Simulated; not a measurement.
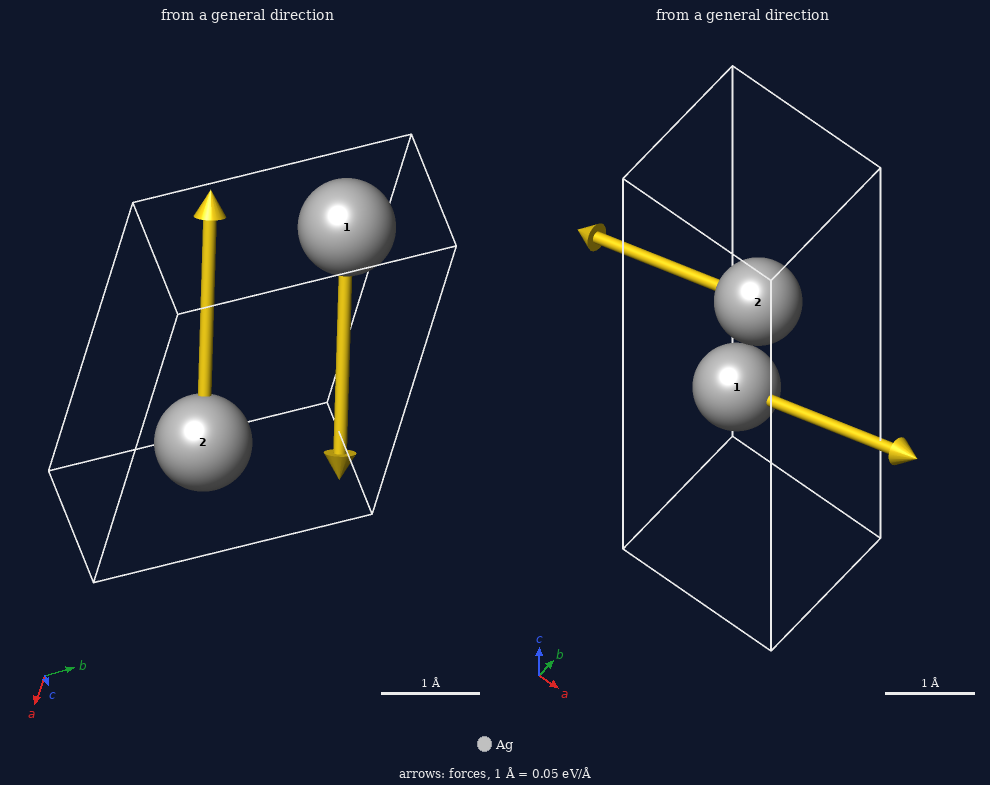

We look at a spheres-only model of the crystal from two general directions. The parallelepiped is the simulation cell. The arrows are the computed forces on the atoms.

System: Ag. All computed values are from DFT PBEsol, scalar-relativistic, plane waves, PAW. Settings: a cutoff energy of 420 eV, the zone sampled with 18×18×10 points, Gaussian smearing of 0.15 eV, no spin polarisation.

**Would an optimiser stop at this geometry?**

No. The atoms still feel forces of up to about 0.11 eV/Å, above a usual threshold of 0.01 to 0.03 eV/Å.

**Which atom is furthest from force balance?**

Ag1 and Ag2, about 0.11 eV/Å.

The cell started as a structure as deposited in the Crystallography Open Database. The cell was then strained or its atoms displaced on purpose. A calculation with the program used it as input.

Timing: the PBEsol single point behind this (2 atoms in its input) took 23 s on one thread of Intel Xeon 6975P-C (Granite Rapids), with a peak memory of 0.83 GiB. The host was shared with other jobs. The program was a development build.
